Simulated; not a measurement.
# Single-point calculation of YB₂C₂

- system: YB₂C₂ (P4₂/mmc, 10 atoms in the cell)
- method: DFT PBEsol, scalar-relativistic, plane waves, PAW, spin-polarised

The structure derives from a Materials Project entry. It belongs to a series of runs on one base structure; here: structure listed in a database for this formula (P4_2/mmc, No. 131). Figures and captions count atoms from 1; the log counts them from 0 in places.

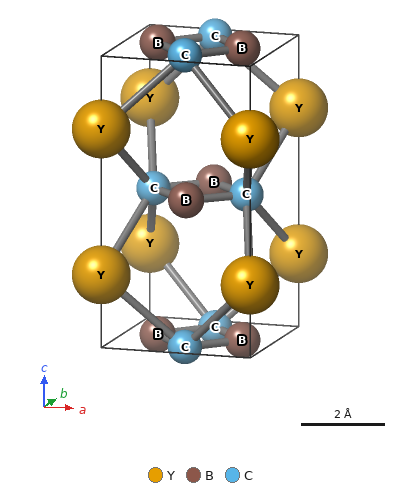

**Figure 1.** The structure as given in the input (ball-and-stick view of the cell of the calculation, seen slightly off an axis). An atom can appear more than once, as a periodic image.

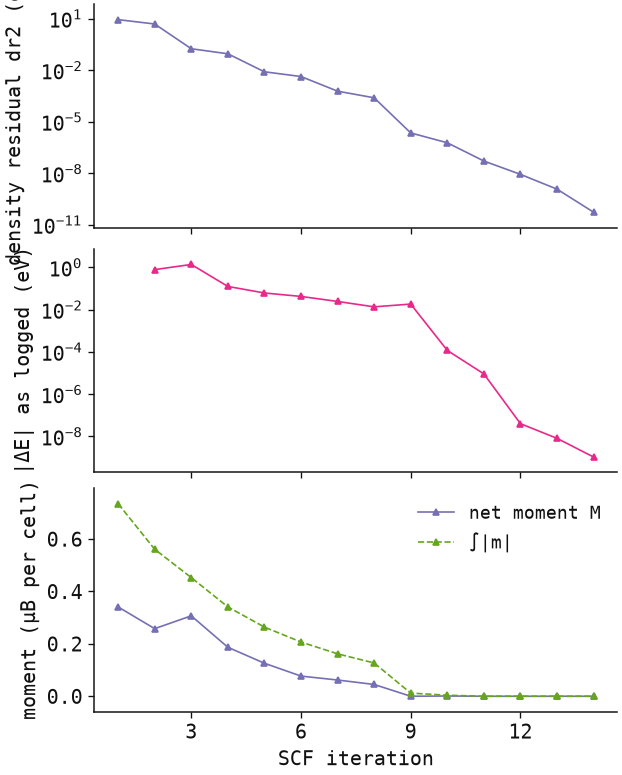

**Figure 2.** Convergence of the self-consistent field: density residual dr2, size of the energy change and magnetic moment against the SCF iteration. The residual falls at every step. The net moment goes from 0.3 to 0.0 μB per cell, and ∫|m| falls to zero.

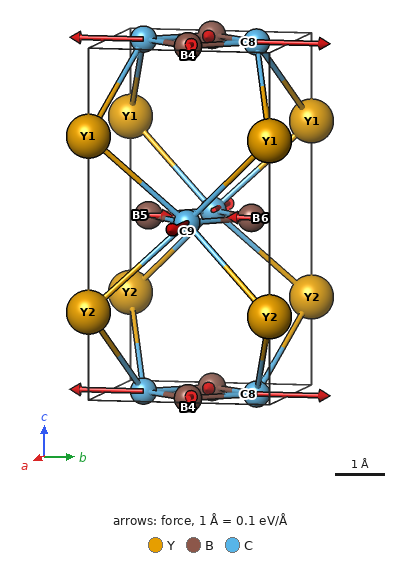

**Figure 3.** Forces on the atoms as red arrows (ball-and-stick view of the cell of the calculation, seen slightly off an axis; atoms are numbered from 1 in the order of the input). The largest act on all 4 C atoms (0.16 eV/Å); all 4 B atoms (0.05 eV/Å). The geometry is not a stationary point of this energy.

The input that produced these results follows, with the program's output.

### Input
```yaml
crystal:
  lattice:
    - [3.799495, 0.0, 0.0]
    - [0.0, 3.799495, 0.0]
    - [0.0, 0.0, 7.240068]
  atoms:
    - { symbol: "Y", position: [0.0, 0.0, 0.75] }
    - { symbol: "Y", position: [0.0, 0.0, 0.25] }
    - { symbol: B, position: [0.215483, 0.5, 0.0] }
    - { symbol: B, position: [0.784517, 0.5, 0.0] }
    - { symbol: B, position: [0.5, 0.215483, 0.5] }
    - { symbol: B, position: [0.5, 0.784517, 0.5] }
    - { symbol: C, position: [0.5, 0.187838, 0.0], spin: 1.0 }
    - { symbol: C, position: [0.5, 0.812162, 0.0], spin: 1.0 }
    - { symbol: C, position: [0.812162, 0.5, 0.5], spin: 1.0 }
    - { symbol: C, position: [0.187838, 0.5, 0.5], spin: 1.0 }
basis:
  ecutwfc: 420
kpoints:
  mp_grid: { grid: [6, 6, 4] }
hamiltonian:
  xc: pbesol
scf:
  occupations: { method: gaussian, width: 0.1 }
  lower_state_search: "off"
output:
  forces: true
  stress: true
  eigenvalues: true
  populations: true
magnetization:
  spin_polarized: true
```

Launch command:
```bash
dft run input.yaml --threads 1 --pin off --max-ram 2560MiB --backend cpu --events-out ev --progress --plain --runs-dir out
```

### The program's output
```
Engine: dft, aarch64-unknown-linux-gnu
Pseudopotentials: kind: paw
Pseudopotential: Y, paw, valence charge 11, recommended cutoff 420 eV (normal), Y.paw
Pseudopotential: B, paw, valence charge 3, recommended cutoff 420 eV (normal), B.paw
Pseudopotential: C, paw, valence charge 4, recommended cutoff 420 eV (normal), C.paw
Functional definition: PBEsol
  exchange = pbesol_x
  correlation = pbesol_c
Crystal: 10 atoms, lattice volume = 104.519 Å³
Basis set: ecut = 420 eV, 2041 PW (Γ), exchange–correlation on 54×54×100 points (8 copies of the dense FFT grid, shifted against one another)
Bands: 37, of which v1, the nominal top of the filled ones, is band 25 counted from 1 (24 counted from 0)
Symmetry: 16 space group operations
Space group: P42/mmc (ITA 131), of the structure as read, at distance tolerance 4.7e-5 Å
Magnetic group: BNS 131.435 (UNI 1095), of the structure as read, at distance tolerance 4.7e-5 Å
k-points: 30 of 144
Non-local potential: Y, projectors of the file, l = 0: 3, l = 1: 2, l = 2: 2, l = 3: 1
Non-local potential: B, projectors of the file, l = 0: 2, l = 1: 2, l = 2: 1
Non-local potential: C, projectors of the file, l = 0: 2, l = 1: 2, l = 2: 1
PAW form: soft (Blöchl's): semilocal exchange-correlation on the pseudo side does not see the compensation charge
PAW frozen core: Y, regenerated for the run's functional, and the local potential with it (the file was generated under x = pbe(κ = 0.804, μ = 0.2195149727645171), c = pbe(β = 0.06672455060314922))
PAW frozen core: B, regenerated for the run's functional, and the local potential with it (the file was generated under x = pbe(κ = 0.804, μ = 0.2195149727645171), c = pbe(β = 0.06672455060314922))
PAW frozen core: C, regenerated for the run's functional, and the local potential with it (the file was generated under x = pbe(κ = 0.804, μ = 0.2195149727645171), c = pbe(β = 0.06672455060314922))
PAW one-centre angular grid: Y, 590 points (default); XC on 64 Gauss nodes
PAW one-centre angular grid: B, 110 points (default); XC on 64 Gauss nodes
PAW one-centre angular grid: C, 110 points (default); XC on 64 Gauss nodes
Initial density: superposition of atomic densities (chi_scale 0.1, normalization cell, long waves kept (reshape's long-wave potential 0.00 eV rms))
Starting moments: Σ|m| = 4 μB on 4 of 10 sites
Initial wavefunctions: pseudopotential atomic-orbital guess
Functional: x = pbesol(κ = 0.804, μ = 0.12345679012345678), c = pbesol(β = 0.046)
SCF iter   1: F=—  HF=-9192.874508 eV  |F-HF|=—  |Δ(HF+E_count)|=         —  Δρ=5.97e-2 (↑4.34e-2 ↓5.97e-2)  dr2=8.70e0  dr2_m=1.13e0  M=0.341 μB ∫|m|=0.735 μB  β_m=0.30  ethr=3.10e-3  ⟨swp⟩=6.3  Hψ=9581  notcnv=0  defer=2
preconditioner: auto → Kerker (q_TF=auto, 2.413 Å⁻¹)  [metal: Δε(μ)=0.017 eV  Ē_g=15.324 eV  σ=0.100 eV  W_gap=0.10  n_scr=28 (ndim 8)  ℏωp=24.6 eV  f_vac=0.000  D(μ)=1.88/eV (n_scr^D=8)]
spin=Collinear: Kerker preconditioning applied to the charge; magnetization (m = ρ↑ − ρ↓) channel mixes plain (no charge-response kernel on spin).
SCF iter   2: F=—  HF=-9192.100921 eV  |F-HF|=—  |Δ(HF+E_count)|=   7.74e-1  Δρ=4.41e-2 (↑3.22e-2 ↓4.41e-2)  dr2=4.85e0  dr2_m=6.16e-1  M=0.258 μB ∫|m|=0.561 μB  β_m=0.30  ethr=3.10e-3  ⟨swp⟩=2.3  Hψ=3385  notcnv=0  defer=214
SCF iter   3: F=—  HF=-9190.740019 eV  |F-HF|=—  |Δ(HF+E_count)|=    1.36e0  Δρ=1.99e-2 (↑1.99e-2 ↓1.82e-2)  dr2=1.76e-1  dr2_m=3.16e-1  M=0.307 μB ∫|m|=0.453 μB  β_m=0.30  ethr=3.10e-3  ⟨swp⟩=3.1  Hψ=3679  notcnv=0  defer=214
SCF iter   4: F=—  HF=-9190.863947 eV  |F-HF|=—  |Δ(HF+E_count)|=   1.24e-1  Δρ=1.45e-2 (↑1.45e-2 ↓1.45e-2)  dr2=8.95e-2  dr2_m=1.86e-1  M=0.187 μB ∫|m|=0.341 μB  β_m=0.30  ethr=3.51e-4  ⟨swp⟩=1.5  Hψ=2768  notcnv=0  defer=280
SCF iter   5: F=—  HF=-9190.924656 eV  |F-HF|=—  |Δ(HF+E_count)|=   6.07e-2  Δρ=1.07e-2 (↑1.07e-2 ↓1.05e-2)  dr2=8.01e-3  dr2_m=1.05e-1  M=0.126 μB ∫|m|=0.264 μB  β_m=0.30  ethr=1.79e-4  ⟨swp⟩=2.2  Hψ=2909  notcnv=0  defer=280
SCF iter   6: F=—  HF=-9190.966332 eV  |F-HF|=—  |Δ(HF+E_count)|=   4.17e-2  Δρ=8.30e-3 (↑7.76e-3 ↓8.30e-3)  dr2=4.24e-3  dr2_m=6.09e-2  M=0.077 μB ∫|m|=0.207 μB  β_m=0.30  ethr=1.60e-5  ⟨swp⟩=2.0  Hψ=2873  notcnv=0  defer=280
SCF iter   7: F=—  HF=-9190.990407 eV  |F-HF|=—  |Δ(HF+E_count)|=   2.41e-2  Δρ=6.07e-3 (↑6.07e-3 ↓5.91e-3)  dr2=5.97e-4  dr2_m=3.43e-2  M=0.062 μB ∫|m|=0.162 μB  β_m=0.30  ethr=8.47e-6  ⟨swp⟩=2.0  Hψ=2881  notcnv=0  defer=280
Mixer restart at iter 7: flushing history
spin-set hold released at iteration 7 (site moments contracting): the magnetisation degrees of freedom join the quasi-Newton model from the next iteration; the mixer history was flushed
SCF iter   8: F=—  HF=-9191.003794 eV  |F-HF|=—  |Δ(HF+E_count)|=   1.34e-2  Δρ=4.58e-3 (↑4.58e-3 ↓4.49e-3)  dr2=2.45e-4  dr2_m=1.97e-2  M=0.045 μB ∫|m|=0.127 μB  β_m=0.65  ethr=1.19e-6  ⟨swp⟩=2.0  Hψ=2976  notcnv=0  defer=280
SCF iter   9: F=—  HF=-9191.021860 eV  |F-HF|=—  |Δ(HF+E_count)|=   1.81e-2  Δρ=3.03e-4 (↑3.03e-4 ↓2.90e-4)  dr2=2.21e-6  dr2_m=8.37e-5  M=0.000 μB ∫|m|=0.012 μB  β_m=0.82  ethr=4.89e-7  ⟨swp⟩=3.0  Hψ=4301  notcnv=0  defer=283
SCF iter  10: F=—  HF=-9191.021975 eV  |F-HF|=—  |Δ(HF+E_count)|=   1.16e-4  Δρ=8.16e-5 (↑7.59e-5 ↓8.16e-5)  dr2=5.91e-7  dr2_m=5.84e-6  M=0.001 μB ∫|m|=0.004 μB  β_m=0.91  ethr=4.42e-9  ⟨swp⟩=3.0  Hψ=4767  notcnv=0  defer=304
iter 11 did not close the SCF: its close was put off for a magnetic moment that had not settled (scf_convergence_deferred on its scf_iter line)
SCF iter  11: F=-9191.021984 eV  HF=-9191.021984 eV  |F-HF|=1.26e-8  |Δ(HF+E_count)|=   8.96e-6  Δρ=5.44e-6 (↑5.44e-6 ↓5.16e-6)  dr2=5.12e-8  dr2_m=1.64e-8  M=0.000 μB ∫|m|=0.000 μB  β_m=0.94  ethr=2.00e-10  ⟨swp⟩=11.0  Hψ=13429  notcnv=0
iter 12 did not close the SCF: its close was put off for a magnetic moment that had not settled (scf_convergence_deferred on its scf_iter line)
SCF iter  12: F=-9191.021984 eV  HF=-9191.021984 eV  |F-HF|=2.18e-9  |Δ(HF+E_count)|=   3.95e-8  Δρ=1.87e-6 (↑1.70e-6 ↓1.87e-6)  dr2=8.56e-9  dr2_m=2.18e-9  M=0.000 μB ∫|m|=0.000 μB  β_m=0.97  ethr=1.02e-10  ⟨swp⟩=2.0  Hψ=6613  notcnv=0
iter 13 did not close the SCF: its close was put off for a magnetic moment that had not settled (scf_convergence_deferred on its scf_iter line)
SCF iter  13: F=-9191.021984 eV  HF=-9191.021984 eV  |F-HF|=2.86e-10  |Δ(HF+E_count)|=   7.97e-9  Δρ=6.25e-7 (↑5.81e-7 ↓6.25e-7)  dr2=1.18e-9  dr2_m=2.29e-10  M=0.000 μB ∫|m|=0.000 μB  β_m=0.98  ethr=1.71e-11  ⟨swp⟩=1.0  Hψ=5767  notcnv=0
SCF iter  14: F=-9191.021984 eV  HF=-9191.021984 eV  |F-HF|=3.64e-12  |Δ(HF+E_count)|=   1.04e-9  Δρ=9.90e-8 (↑9.76e-8 ↓9.90e-8)  dr2=5.36e-11  dr2_m=3.80e-12  M=0.000 μB ∫|m|=0.000 μB  ethr=2.36e-12  ⟨swp⟩=1.0  Hψ=5760  notcnv=0
WARN: the starting moments were not kept: the SCF closed with an absolute magnetisation of 5.7e-6 μB, where they sum to 4 μB in size (4 sites). That is at most 0.1 of that sum. Measured as dr2_m measures the in/out step, that magnetisation stands 1.7e-12 eV from none, at or under the dr2_threshold of 1.0e-7 eV: it is no larger than a step whose dr2_m would equal this threshold. The system may hold no moment; this SCF shows only that its start led to no more than that. To try another start: raise the starting moments (crystal.atoms[].spin, magnetization.per_species, magnetization.initial_magnetization, or on a non-collinear deck that types none of these the spinor_matrix: blocks that start its atoms; where the total moment is fixed, keep their sum and leave initial_magnetization as it is; typed ones take the place of any that the run laid by itself, positive ones on a crystal's lanthanoids without a Hubbard term where scf.initial_density.shell_occupations: [] is typed) or, if the notice of its spin-set hold's release reads "site moments contracting" or "site moments show no strong build", lengthen the hold (scf.mixing.spin_hold: { on: { confirm: 4 } }). Each may lead to a state that holds a moment. A second SCF, from the converged charge density, with the starting moments and any scf.initial_density.shell_occupations laid on it anew, would have followed, and was not run: the deck does not ask for one (magnetization.retry_lost_moments is false, the default). To let it run, set magnetization.retry_lost_moments: true and run the deck again, where that key's refused combinations let it; where memory then withholds it, that run's warning says so.
SCF 1 converged in 14 iterations: F = -9191.021984 eV  dr2 = 5.36e-11
  greatest PAW one-centre occupation: 0.992 electrons in one spin orbital (limit 2), on the Y atom at site 1 (counted from 0), in its partial waves of l = 0
SCF converged after 14 iterations
Magnetization: 0.0000 μB (25.0000 up, 25.0000 down)
Absolute magnetization: 0.0000 μB (∫|ρ↑−ρ↓|, with the PAW one-centre terms)
Spin contamination: 0.0000 ħ² per cell (⟨S²⟩ above its minimum at these occupations)
Per-site moments (μB) at R_I (Å): [(7.118201054012179e-7, 1.1217083963493588), (7.118201054382071e-7, 1.1217083963493588), (7.221316100398959e-8, 0.6619744308304295), (7.22131610131066e-8, 0.6619744308304295), (7.22131610052805e-8, 0.6619744308304295), (7.221316095967512e-8, 0.6619744308304295), (-7.678676622056536e-8, 0.58879387199325), (-7.678676623051154e-8, 0.58879387199325), (-7.678676621493344e-8, 0.58879387199325), (-7.67867662124981e-8, 0.58879387199325)]
Free energy (F): -9191.021984 eV
Harris-Foulkes:  -9191.021984 eV  (|F-HF|=3.64e-12)
Internal energy: -9191.012712 eV  (E = F + TS)
E sigma→0 (E₀):  -9191.017348 eV
Entropy (-TS):   -0.009272 eV (-0.927 meV/atom)
Fermi energy:    11.706364 eV
--- Per-component energies (eV) ---
  E_band       = -97.697190
  E_kinetic    = 1172.847634
  E_local      = -1486.065473  (includes V_loc(G=0)·N_el)
  E_nonlocal   = 255.643652
  E_hartree    = 449.300103
  E_xc         = -666.889973
  E_vxc        = -792.348116  (∫ρ·V_xc dr)
  E_paw        = -6229.613297  (= ΣΔE_a)
  E_vpaw       = -146.374981  (= ΣTr[D̂ρ^β])
  E_aug_tail   = 0.000025  (compensation charges beyond the density's cutoff)
  E_ewald      = -2686.676175
  E_core_change = 0.440791  (= ΣΔE_core)
  E_smearing   = -0.009272  (= −TS)
  E_closure    = 0.000000  (closes the sum)
  Σ components = -9191.021984   (vs F -9191.021984, Δ=0.00e0)
--- Forces (eV/Å), atoms counted from 1 ---
  atom   1  Y      0.00000000     0.00000000     0.00000000
  atom   2  Y      0.00000000     0.00000000     0.00000000
  atom   3  B      0.05376753     0.00000000     0.00000000
  atom   4  B     -0.05376753     0.00000000     0.00000000
  atom   5  B      0.00000000     0.05376753     0.00000000
  atom   6  B      0.00000000    -0.05376753     0.00000000
  atom   7  C      0.00000000    -0.15694602     0.00000000
  atom   8  C      0.00000000     0.15694602     0.00000000
  atom   9  C      0.15694602     0.00000000     0.00000000
  atom  10  C     -0.15694602     0.00000000     0.00000000
  max |Σ_I F_I| component: 5.55e-17 eV/Å
--- Stress (GPa, compression-positive) ---
       -4.686332       0.000000       0.000000
        0.000000      -4.686332       0.000000
        0.000000       0.000000      -4.688610
  P = ⅓ Tr σ = -4.6871 GPa (-46.871 kbar)
--- Band table (eV; the first three rows and the last of 60) ---
  k-point 0 ↑: bands = ["-31.0279", "-31.0027", "-11.6201", "-11.1174", "-11.0028", "-11.0028", "-10.9417", "-10.9417", "-4.8710", "-4.0999", "1.6413", "1.7289", "2.8217", "2.8217", "3.9499", "4.6884", "4.6884", "4.8750", "5.0920", "6.3956", "9.1400", "9.5379", "9.6728", "10.7687", "12.7073", "12.7073", "12.8591", "14.0516", "14.1484", "14.1484", "14.4865", "14.4865", "15.1564", "15.4775", "16.1093", "16.7730", "17.4768"]
  k-point 1 ↑: bands = ["-31.0242", "-31.0064", "-11.5517", "-11.1969", "-10.9940", "-10.9940", "-10.9507", "-10.9507", "-4.7579", "-4.2140", "1.6478", "1.7129", "2.8347", "2.8347", "4.1721", "4.6721", "4.6721", "4.7996", "5.1521", "6.0908", "9.2081", "9.5830", "9.6704", "11.4065", "11.7431", "12.7284", "12.7284", "13.5543", "13.5543", "14.1081", "15.3696", "15.3696", "15.3852", "15.7475", "16.5220", "16.6467", "17.4831"]
  k-point 2 ↑: bands = ["-31.0153", "-31.0153", "-11.3797", "-11.3797", "-10.9733", "-10.9733", "-10.9715", "-10.9715", "-4.4864", "-4.4864", "1.6761", "1.6761", "2.8479", "2.8479", "4.5779", "4.5779", "4.6558", "4.6558", "5.4762", "5.4762", "9.3849", "9.3849", "10.4494", "10.4494", "12.6969", "12.6969", "12.7726", "12.7726", "13.2535", "13.2535", "15.9427", "15.9427", "16.3397", "16.3397", "16.7756", "16.7756", "17.3047"]
  k-point 29 ↓: bands = ["-30.9912", "-30.9912", "-11.2508", "-11.2508", "-11.2075", "-11.2075", "-11.1731", "-11.1731", "-2.9984", "-2.9984", "-1.9020", "-1.9020", "2.5917", "2.5917", "4.1122", "4.1122", "7.4451", "7.4451", "7.8342", "7.8342", "8.0494", "8.0494", "9.9461", "9.9461", "11.5667", "11.5667", "15.0294", "15.0294", "15.0408", "15.0408", "15.6812", "15.6812", "16.9028", "16.9028", "17.6028", "17.6028", "18.7581"]
--- Löwdin populations: 10 sites ---
  site symbol       q [e]    m [muB]
     0      Y     10.0301     0.0000
     1      Y     10.0301     0.0000
     2      B      3.2235     0.0000
     3      B      3.2235     0.0000
     4      B      3.2235     0.0000
     5      B      3.2235     0.0000
     6      C      4.2251    -0.0000
     7      C      4.2251    -0.0000
     8      C      4.2251    -0.0000
     9      C      4.2251    -0.0000
  spilling = 0.002903 (of n_electrons = 50.000000)
```

### File populations.tsv
```
# site	symbol	l	j	q_up	q_dn
# orbitals = lowdin
# n_electrons = 50.000000
# spilling = 0.002903
0	Y	0_4S	-	0.977820	0.977820
0	Y	0_5S	-	0.121202	0.121202
0	Y	1_4P	-	2.986326	2.986326
0	Y	2_4D	-	0.929717	0.929715
1	Y	0_4S	-	0.977820	0.977820
1	Y	0_5S	-	0.121202	0.121202
1	Y	1_4P	-	2.986326	2.986326
1	Y	2_4D	-	0.929717	0.929715
2	B	0_2S	-	0.341988	0.341988
2	B	1_2P	-	1.269765	1.269764
3	B	0_2S	-	0.341988	0.341988
3	B	1_2P	-	1.269765	1.269764
4	B	0_2S	-	0.341988	0.341988
4	B	1_2P	-	1.269765	1.269764
5	B	0_2S	-	0.341988	0.341988
5	B	1_2P	-	1.269765	1.269764
6	C	0_2S	-	0.473577	0.473577
6	C	1_2P	-	1.638996	1.638996
7	C	0_2S	-	0.473577	0.473577
7	C	1_2P	-	1.638996	1.638996
8	C	0_2S	-	0.473577	0.473577
8	C	1_2P	-	1.638996	1.638996
9	C	0_2S	-	0.473577	0.473577
9	C	1_2P	-	1.638996	1.638996
```

### Results in brief

- outcome: converged
- space group (tolerance 0.01 Å): P4₂/mmc (131)
- electrons treated: 50
- free energy: −9191.0220 eV
- Fermi energy: 11.706 eV
- gap on the k-point mesh: none (metallic)
- net moment of the cell: 0.00 μB
- integrated absolute moment: 0.00 μB
- pressure: −4.69 GPa
- largest force (length of the vector): 0.157 eV/Å
- hardware: 1 thread of Arm Neoverse V2, 24 GiB of memory available, shared host
- wall time: 29 s
- peak memory: 0.46 GiB

Warnings of the run: some starting moments were not kept.
